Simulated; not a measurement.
# Geometry relaxation, with input and output: CrAs

- system: CrAs (F-43m, 2 atoms in the cell)
- method: DFT PBE, scalar-relativistic, plane waves, PAW, spin-polarised

The structure was made by swapping elements on the sites of another compound; it need not be a known phase. It belongs to a series of runs on one base structure; here: Ga -> Cr on all its sites, cell and atoms relaxed. Figures and captions count atoms from 1; the log counts them from 0 in places.

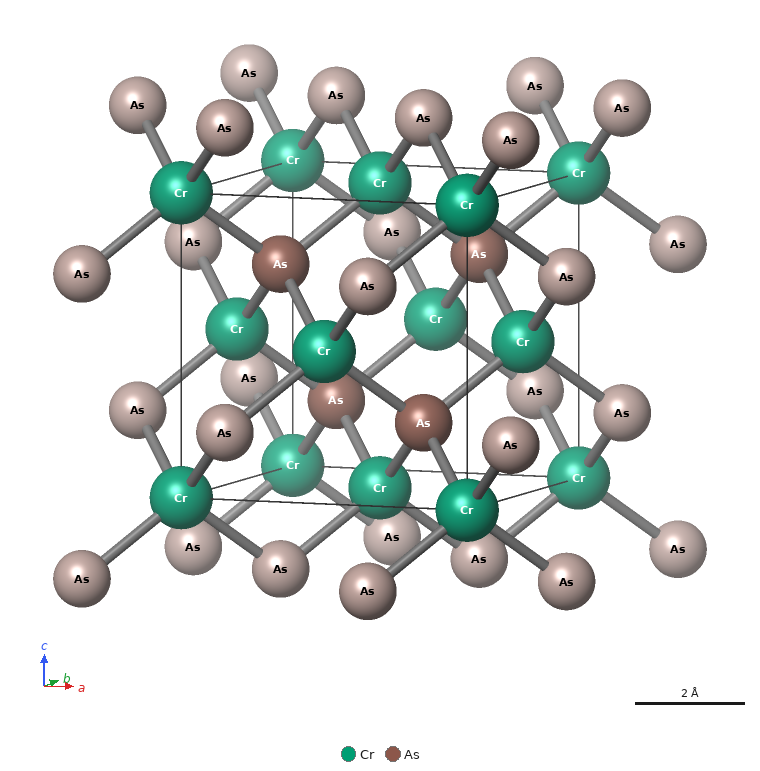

*The starting structure (ball-and-stick view of the cell 4 times as large as that of the calculation, set on its symmetry axes, seen slightly off an axis; neighbours outside the cell are drawn fainter).*

Near neighbours in the crystal (not all of them lie inside the picture): Cr has 4 As at 2.44 Å; As has 4 Cr at 2.44 Å.

Input file
```yaml
crystal:
  lattice:
    - [0.0, 2.8214555275, 2.8214555275]
    - [2.8214555275, 0.0, 2.8214555275]
    - [2.8214555275, 2.8214555275, 0.0]
  atoms:
    - { symbol: Cr, position: [0.0, 0.0, 0.0], spin: 3.16 }
    - { symbol: As, position: [0.25, 0.25, 0.25], spin: -0.23 }
basis:
  ecutwfc: 420
kpoints:
  mp_grid: { grid: [14, 14, 14] }
hamiltonian:
  xc: pbe
scf:
  occupations: { method: gaussian, width: 0.1 }
output:
  forces: true
  stress: true
  eigenvalues: true
  populations: true
magnetization:
  spin_polarized: true
relax:
  adjacent_minimum: "off"
  f_tol: 0.01
  max_steps: 60
  cell: { stress_tol: 0.1 }
```

Run on 1 thread of Intel Xeon @ 2.90GHz (Ice Lake), 192 GiB of memory available, shared host.

Launch command:
```bash
dft run input.yaml --threads 1 --pin off --max-ram 2560MiB --backend cpu --events-out ev --progress --plain --runs-dir out
```

What the program printed
```
Engine: dft, x86_64-unknown-linux-gnu
Pseudopotentials: kind: paw
Pseudopotential: Cr, paw, valence charge 14, recommended cutoff 420 eV (normal), Cr.paw
Pseudopotential: As, paw, valence charge 15, recommended cutoff 420 eV (normal), As.paw
Functional definition: PBE
  parameter kappa = 0.804
  parameter beta = 0.06672455060314922
  exchange = pbe_x(kappa = kappa, mu = beta*pi^2/3)
  correlation = pbe_c(beta = beta)
Crystal: 2 atoms, lattice volume = 44.921 Å³
Basis set: ecut = 420 eV, 893 PW (Γ), exchange–correlation on 54×54×54 points (8 copies of the dense FFT grid, shifted against one another)
Bands: 21, of which v1, the nominal top of the filled ones, is band 15 counted from 1 (14 counted from 0)
Symmetry: 24 space group operations
Space group: F-43m (ITA 216), of the structure as read, at distance tolerance 3.6e-5 Å
Magnetic group: BNS 216.74 (UNI 1576), of the structure as read, at distance tolerance 3.6e-5 Å
k-points: 104 of 2744 (time reversal used)
Non-local potential: Cr, projectors of the file, l = 0: 3, l = 1: 2, l = 2: 3, l = 3: 1
Non-local potential: As, projectors of the file, l = 0: 2, l = 1: 2, l = 2: 3, l = 3: 1
PAW form: soft (Blöchl's): semilocal exchange-correlation on the pseudo side does not see the compensation charge
PAW one-centre angular grid: Cr, 590 points (default); XC on 64 Gauss nodes
PAW one-centre angular grid: As, 590 points (default); XC on 64 Gauss nodes
Initial density: superposition of atomic densities (chi_scale 0.1, normalization cell)
Starting moments: Σ|m| = 3.39 μB on 2 of 2 sites
Initial wavefunctions: pseudopotential atomic-orbital guess
Functional: x = pbe(κ = 0.804, μ = 0.2195149727645171), c = pbe(β = 0.06672455060314922)
SCF iter   1: F=—  HF=-8232.393355 eV  |F-HF|=—  |Δ(HF+E_count)|=         —  Δρ=4.33e-2 (↑4.33e-2 ↓3.57e-2)  dr2=2.98e0  dr2_m=3.21e-2  M=2.765 μB ∫|m|=3.110 μB  β_m=0.30  ethr=3.10e-3  ⟨swp⟩=4.5  Hψ=17598  notcnv=0
Mixer restart at iter 1: flushing history
preconditioner: auto → Kerker (q_TF=auto, 2.536 Å⁻¹)  [metal: Δε(μ)=0.008 eV  Ē_g=8.107 eV  σ=0.100 eV  W_gap=0.04  n_scr=14 (ndim 8)  ℏωp=18.4 eV  f_vac=0.000  D(μ)=1.75/eV (n_scr^D=14)]
spin=Collinear: Kerker preconditioning applied to the charge; magnetization (m = ρ↑ − ρ↓) channel mixes plain (no charge-response kernel on spin).
SCF iter   2: F=—  HF=-8232.788273 eV  |F-HF|=—  |Δ(HF+E_count)|=   3.95e-1  Δρ=2.64e-2 (↑1.75e-2 ↓2.64e-2)  dr2=1.01e0  dr2_m=2.69e-2  M=2.844 μB ∫|m|=3.223 μB  β_m=0.45  ethr=3.10e-3  ⟨swp⟩=2.0  Hψ=7382  notcnv=0  defer=331
SCF iter   3: F=—  HF=-8233.294750 eV  |F-HF|=—  |Δ(HF+E_count)|=   5.06e-1  Δρ=1.54e-2 (↑1.18e-2 ↓1.54e-2)  dr2=1.92e-1  dr2_m=4.39e-2  M=2.952 μB ∫|m|=3.393 μB  β_m=0.72  ethr=3.10e-3  ⟨swp⟩=2.0  Hψ=6002  notcnv=0  defer=331
SCF iter   4: F=—  HF=-8233.358299 eV  |F-HF|=—  |Δ(HF+E_count)|=         —  Δρ=1.04e-2 (↑1.04e-2 ↓2.37e-3)  dr2=6.14e-2  dr2_m=9.36e-3  M=3.000 μB ∫|m|=3.642 μB  β_m=0.72  ethr=6.61e-4  ⟨swp⟩=2.2  Hψ=7380  notcnv=0  defer=326
Mixer restart at iter 4: flushing history
SCF iter   5: F=—  HF=-8233.386336 eV  |F-HF|=—  |Δ(HF+E_count)|=   2.80e-2  Δρ=2.43e-3 (↑2.43e-3 ↓1.41e-3)  dr2=3.50e-3  dr2_m=5.23e-4  M=3.000 μB ∫|m|=3.628 μB  β_m=0.70  ethr=2.12e-4  ⟨swp⟩=2.0  Hψ=8267  notcnv=0  defer=326
SCF iter   6: F=—  HF=-8233.385701 eV  |F-HF|=—  |Δ(HF+E_count)|=   6.35e-4  Δρ=1.75e-3 (↑1.75e-3 ↓1.02e-3)  dr2=5.19e-3  dr2_m=9.47e-5  M=3.000 μB ∫|m|=3.639 μB  β_m=0.78  ethr=1.21e-5  ⟨swp⟩=2.0  Hψ=8658  notcnv=0  defer=326
SCF iter   7: F=—  HF=-8233.385783 eV  |F-HF|=—  |Δ(HF+E_count)|=   8.18e-5  Δρ=1.35e-3 (↑1.35e-3 ↓3.97e-4)  dr2=6.88e-4  dr2_m=1.51e-4  M=3.000 μB ∫|m|=3.634 μB  β_m=0.89  ethr=1.21e-5  ⟨swp⟩=2.4  Hψ=7208  notcnv=0  defer=326
SCF iter   8: F=—  HF=-8233.386265 eV  |F-HF|=—  |Δ(HF+E_count)|=   4.82e-4  Δρ=3.87e-4 (↑3.87e-4 ↓1.60e-4)  dr2=1.19e-4  dr2_m=9.52e-6  M=3.000 μB ∫|m|=3.635 μB  β_m=0.94  ethr=2.37e-6  ⟨swp⟩=2.0  Hψ=7342  notcnv=0  defer=327
SCF iter   9: F=—  HF=-8233.386323 eV  |F-HF|=—  |Δ(HF+E_count)|=   5.85e-5  Δρ=8.03e-5 (↑8.03e-5 ↓5.07e-5)  dr2=7.59e-6  dr2_m=4.21e-7  M=3.000 μB ∫|m|=3.636 μB  β_m=0.82  ethr=4.09e-7  ⟨swp⟩=2.0  Hψ=6549  notcnv=0  defer=330
SCF iter  10: F=—  HF=-8233.386323 eV  |F-HF|=—  |Δ(HF+E_count)|=   4.65e-7  Δρ=4.50e-5 (↑4.50e-5 ↓3.47e-5)  dr2=2.85e-6  dr2_m=3.78e-8  M=3.000 μB ∫|m|=3.636 μB  β_m=0.84  ethr=2.62e-8  ⟨swp⟩=2.0  Hψ=7178  notcnv=0  defer=330
SCF iter  11: F=—  HF=-8233.386325 eV  |F-HF|=—  |Δ(HF+E_count)|=   1.81e-6  Δρ=7.96e-6 (↑7.17e-6 ↓7.96e-6)  dr2=1.15e-7  dr2_m=2.85e-9  M=3.000 μB ∫|m|=3.636 μB  β_m=0.92  ethr=9.83e-9  ⟨swp⟩=3.0  Hψ=7290  notcnv=0  defer=330
SCF iter  12: F=-8233.386325 eV  HF=-8233.386325 eV  |F-HF|=6.17e-8  |Δ(HF+E_count)|=   1.18e-7  Δρ=7.74e-6 (↑7.74e-6 ↓3.98e-6)  dr2=8.69e-8  dr2_m=1.63e-9  M=3.000 μB ∫|m|=3.636 μB  ethr=3.45e-10  ⟨swp⟩=6.1  Hψ=17590  notcnv=0
SCF 1 converged in 12 iterations: F = -8233.386325 eV  dr2 = 8.69e-8
  greatest PAW one-centre occupation: 1.000 electrons in one spin orbital (limit 2), on the Cr atom at site 0 (counted from 0), in its partial waves of l = 0
relax step   1: F+E_penalty+E_count = -8233.38632472 eV  Δ(F+E_penalty+E_count) = +0.000e0 eV  max|allowed force component| = 2.371e-17 eV/Å  Δτ_max = 0.0000 Å  P = +0.032 GPa  Ω = 44.921 Å³  (12 SCF iters, dr2 threshold 1.00e-7 eV, accepted)
Initial density: handed on by an earlier stage of this run
Starting moments: Σ|m| = 3.39 μB on 2 of 2 sites; this step starts from the density that it was given
Initial wavefunctions: pseudopotential atomic-orbital guess (no wavefunctions were taken with the density)
iter 1 solved again at ethr=4.73e-8 eV; its pass at ethr=3.10e-3 eV (dr2=1.37e-5 eV) is discarded
SCF iter   1: F=—  HF=-8233.386327 eV  |F-HF|=—  |Δ(HF+E_count)|=         —  Δρ=2.64e-6 (↑2.64e-6 ↓1.85e-6)  dr2=1.51e-8  dr2_m=1.51e-10  M=3.000 μB ∫|m|=3.636 μB  β_m=0.65  ethr=4.73e-8  ⟨swp⟩=3.0  Hψ=28519  notcnv=0
preconditioner: auto → none  [metal: Δε(μ)=0.014 eV  Ē_g=8.130 eV  σ=0.100 eV  W_gap=0.08  n_scr=0 (ndim 8)  ℏωp=18.4 eV  f_vac=0.032  D(μ)=0.84/eV (n_scr^D=0)]
SCF iter   2: F=—  HF=-8233.386325 eV  |F-HF|=—  |Δ(HF+E_count)|=   1.84e-6  Δρ=2.16e-6 (↑2.16e-6 ↓7.94e-7)  dr2=3.08e-9  dr2_m=3.12e-10  M=3.000 μB ∫|m|=3.636 μB  β_m=0.48  ethr=5.21e-11  ⟨swp⟩=2.0  Hψ=7381  notcnv=0
SCF iter   3: F=—  HF=-8233.386325 eV  |F-HF|=—  |Δ(HF+E_count)|=  7.46e-11  Δρ=7.43e-7 (↑7.43e-7 ↓5.31e-7)  dr2=9.89e-10  dr2_m=1.46e-11  M=3.000 μB ∫|m|=3.636 μB  β_m=0.50  ethr=1.06e-11  ⟨swp⟩=2.0  Hψ=7285  notcnv=0
SCF iter   4: F=—  HF=-8233.386325 eV  |F-HF|=—  |Δ(HF+E_count)|=   1.15e-9  Δρ=1.16e-7 (↑8.17e-8 ↓1.16e-7)  dr2=1.22e-11  dr2_m=6.72e-13  M=3.000 μB ∫|m|=3.636 μB  β_m=0.62  ethr=3.41e-12  ⟨swp⟩=2.0  Hψ=5493  notcnv=0
SCF iter   5: F=—  HF=-8233.386325 eV  |F-HF|=—  |Δ(HF+E_count)|=  6.55e-11  Δρ=5.04e-8 (↑5.04e-8 ↓3.34e-8)  dr2=3.29e-12  dr2_m=1.11e-13  M=3.000 μB ∫|m|=3.636 μB  β_m=0.76  ethr=1.00e-12  ⟨swp⟩=1.3  Hψ=4439  notcnv=0
SCF iter   6: F=-8233.386325 eV  HF=-8233.386325 eV  |F-HF|=5.64e-11  |Δ(HF+E_count)|=  3.09e-11  Δρ=2.06e-7 (↑2.06e-7 ↓1.08e-7)  dr2=5.84e-11  dr2_m=1.02e-12  M=3.000 μB ∫|m|=3.636 μB  ethr=1.00e-12  ⟨swp⟩=2.0  Hψ=12349  notcnv=0
SCF 2 converged in 6 iterations: F = -8233.386325 eV  dr2 = 5.84e-11
relax step   2: F+E_penalty+E_count = -8233.38632478 eV  Δ(F+E_penalty+E_count) = -6.075e-8 eV  max|allowed force component| = 2.024e-17 eV/Å  Δτ_max = 0.0000 Å  P = +0.032 GPa  Ω = 44.921 Å³  stress off target by 3.15e-2 GPa  SCF on the basis re-selected at this cell (its energy is not comparable with the rows above)  (6 SCF iters)
```

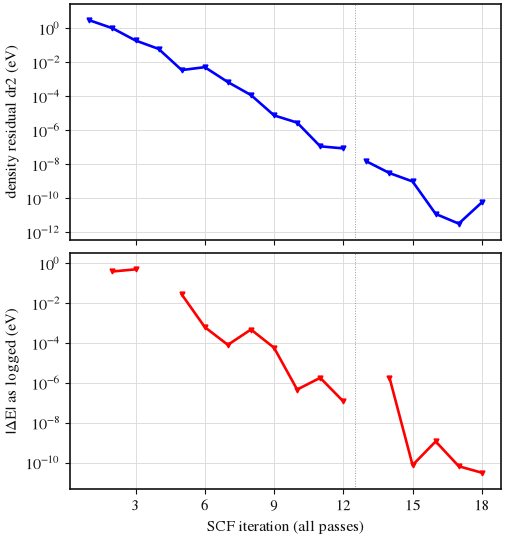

*Convergence of the self-consistent field: density residual dr2 and size of the energy change against the SCF iteration. The dotted lines part the SCF passes of the relaxation: geometry steps, rejected trials and re-solves on a re-selected basis.*

The passes take 12 and 6 iterations.

```
basis re-selected at this cell: Δ(F+E_penalty+E_count) = -6.075e-8 eV, ΔP = -0.000 GPa vs the last step (what re-selecting the basis moved, of the pressure what is left beyond the Pulay correction that the steps carried, after the strain that the cell walked since its last selection, with what the two solves' SCF thresholds leave and, on support functions, any second-order correction that the steps lacked; it is no measure of the basis error at this ecutwfc). This SCF's stress stands 3.15e-2 GPa from its target on what of the cell is left free (relax.cell.stress_tol is 1.00e-1 GPa) and its largest allowed force component is 2.02e-17 eV/Å (relax.f_tol is 1.00e-2 eV/Å): within both
SCF converged after 6 iterations
Magnetization: 3.0000 μB (16.0000 up, 13.0000 down)
Absolute magnetization: 3.6268 μB (∫|ρ↑−ρ↓|, with the PAW one-centre terms)
Spin contamination: 0.1609 ħ² per cell (⟨S²⟩ above its minimum at these occupations)
Per-site moments (μB) at R_I (Å): [(2.8769682553668314, 1.0079240170159973), (-0.21252260572645404, 1.0079240170159973)]
Free energy (F): -8233.386325 eV
Harris-Foulkes:  -8233.386325 eV  (|F-HF|=5.64e-11)
Internal energy: -8233.382122 eV  (E = F + TS)
E sigma→0 (E₀):  -8233.384223 eV
Entropy (-TS):   -0.004203 eV (-2.101 meV/atom)
Fermi energy:    8.855790 eV
--- Per-component energies (eV) ---
  E_band       = -531.800929
  E_kinetic    = 444.207988
  E_local      = -3773.247087  (includes V_loc(G=0)·N_el)
  E_nonlocal   = -586.603463
  E_hartree    = 1825.702330
  E_xc         = -216.732976
  E_vxc        = -254.422784  (∫ρ·V_xc dr)
  E_paw        = -3034.179866  (= ΣΔE_a)
  E_vpaw       = -13.140956  (= ΣTr[D̂ρ^β])
  E_aug_tail   = 0.000406  (compensation charges beyond the density's cutoff)
  E_ewald      = -2892.529454
  E_smearing   = -0.004203  (= −TS)
  E_closure    = 0.000000  (closes the sum)
  Σ components = -8233.386325   (vs F -8233.386325, Δ=0.00e0)
--- Forces (eV/Å), atoms counted from 1 ---
  atom   1  Cr     0.00000000    -0.00000000     0.00000000
  atom   2  As    -0.00000000     0.00000000    -0.00000000
  max |Σ_I F_I| component: 2.43e-17 eV/Å
--- Stress (GPa, compression-positive) ---
        0.031538       0.000000       0.000000
        0.000000       0.031538      -0.000000
        0.000000      -0.000000       0.031538
  P = ⅓ Tr σ = 0.0315 GPa (0.315 kbar)
--- Band table (eV; the first three rows and the last of 208) ---
  k-point 0 ↑: bands = ["-63.9357", "-35.3074", "-35.3074", "-35.3074", "-26.0661", "-26.0661", "-26.0661", "-26.0576", "-26.0576", "-2.6102", "5.8745", "5.8745", "5.8745", "7.4233", "7.4233", "12.1238", "12.4399", "12.4399", "12.4399", "15.8533", "15.8533"]
  k-point 1 ↑: bands = ["-63.9357", "-35.3077", "-35.3075", "-35.3075", "-26.0663", "-26.0661", "-26.0661", "-26.0576", "-26.0576", "-2.5655", "5.8056", "5.8903", "5.8903", "7.4180", "7.4180", "11.5925", "12.3377", "12.3377", "12.8024", "15.9270", "15.9819"]
  k-point 2 ↑: bands = ["-63.9356", "-35.3085", "-35.3076", "-35.3076", "-26.0666", "-26.0662", "-26.0662", "-26.0575", "-26.0575", "-2.4364", "5.6171", "5.9326", "5.9326", "7.4087", "7.4087", "10.7795", "12.0768", "12.0768", "13.1773", "16.1394", "16.2818"]
  k-point 103 ↓: bands = ["-60.7991", "-32.2233", "-32.2221", "-32.2204", "-26.1148", "-26.1127", "-26.1119", "-26.1046", "-26.1044", "-1.3480", "5.5694", "6.0988", "7.0079", "9.2136", "10.0626", "10.7321", "10.9175", "11.6884", "16.0097", "17.3471", "17.9358"]
--- Relaxed structure (1 steps of the walk, 1 accepted, 1 SCFs on fresh bases) ---
  F+E_penalty+E_count = -8233.38632478 eV   max|allowed force component| = 2.024e-17 eV/Å   (the final SCF, on the basis selected at the relaxed cell)
  cell:  # Å, volume = 44.9210 Å³
    - [0.0, 2.8214555275, 2.8214555275]
    - [2.8214555275, 0.0, 2.8214555275]
    - [2.8214555275, 2.8214555275, 0.0]
  atoms:
    - { symbol: Cr, position: [0.0, 0.0, 0.0] }
    - { symbol: As, position: [0.25, 0.25, 0.25] }
--- Löwdin populations: 2 sites ---
  site symbol       q [e]    m [muB]
     0     Cr     13.4026     3.4169
     1     As     15.4995    -0.4662
  spilling = 0.003378 (of n_electrons = 29.000000)
```

File populations.tsv
```
# site	symbol	l	j	q_up	q_dn
# orbitals = lowdin
# n_electrons = 29.000000
# spilling = 0.003378
0	Cr	0_3S	-	0.995884	0.996321
0	Cr	0_4S	-	0.310273	0.235154
0	Cr	1_3P	-	2.992822	2.995244
0	Cr	2_3D	-	4.110773	0.766126
1	As	0_4S	-	0.843103	0.832472
1	As	1_4P	-	1.673959	2.151868
1	As	2_3D	-	4.999570	4.998483
```

Trajectory as extended XYZ (Å, eV, eV/Å), 2 frames, from step=1 to step=2
```
2
Lattice="0.0000 2.8215 2.8215 2.8215 0.0000 2.8215 2.8215 2.8215 0.0000" Properties=species:S:1:pos:R:3:forces:R:3 step=1 energy=-8233.38632 pressure_GPa=0.03
Cr    0.0000    0.0000    0.0000    0.0000   0.0000   0.0000
As    1.4107    1.4107    1.4107    0.0000   0.0000   0.0000
2
Lattice="0.0000 2.8215 2.8215 2.8215 0.0000 2.8215 2.8215 2.8215 0.0000" Properties=species:S:1:pos:R:3:forces:R:3 step=2 energy=-8233.38632 pressure_GPa=0.03
Cr    0.0000    0.0000    0.0000    0.0000   0.0000   0.0000
As    1.4107    1.4107    1.4107    0.0000   0.0000   0.0000
```

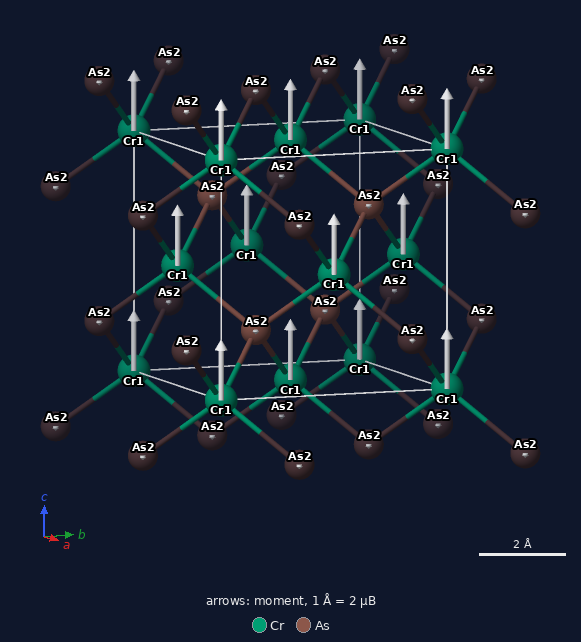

*Magnetic moments of the sites as white arrows (ball-and-stick view of the cell 4 times as large as that of the calculation, set on its symmetry axes, seen slightly off an axis; neighbours outside the cell are drawn fainter; atoms are numbered from 1 in the order of the input); small moments hardly show. The run is collinear, so the axis drawn is arbitrary.*

Site moments: Cr1 (2.88 μB); As2 (−0.21 μB). They are counted near the atoms and needn't add up to the moment of the cell.

Results in brief

| quantity | value |
| --- | --- |
| outcome | converged |
| space group (tolerance 0.01 Å) | F-43m (216) |
| electrons treated | 29 |
| free energy | −8233.3863 eV |
| Fermi energy | 8.856 eV |
| gap on the k-point mesh | none (metallic) |
| net moment of the cell | 3.00 μB |
| integrated absolute moment | 3.63 μB |
| pressure | 0.03 GPa |
| final volume | 44.92 Å³ |
| largest force (length of the vector) at the end | under 0.001 eV/Å |
| final cell | a = 3.990 Å, b = 3.990 Å, c = 3.990 Å, α = 60.00°, β = 60.00°, γ = 60.00° |
| wall time | 39 s |
| peak memory | 0.56 GiB |
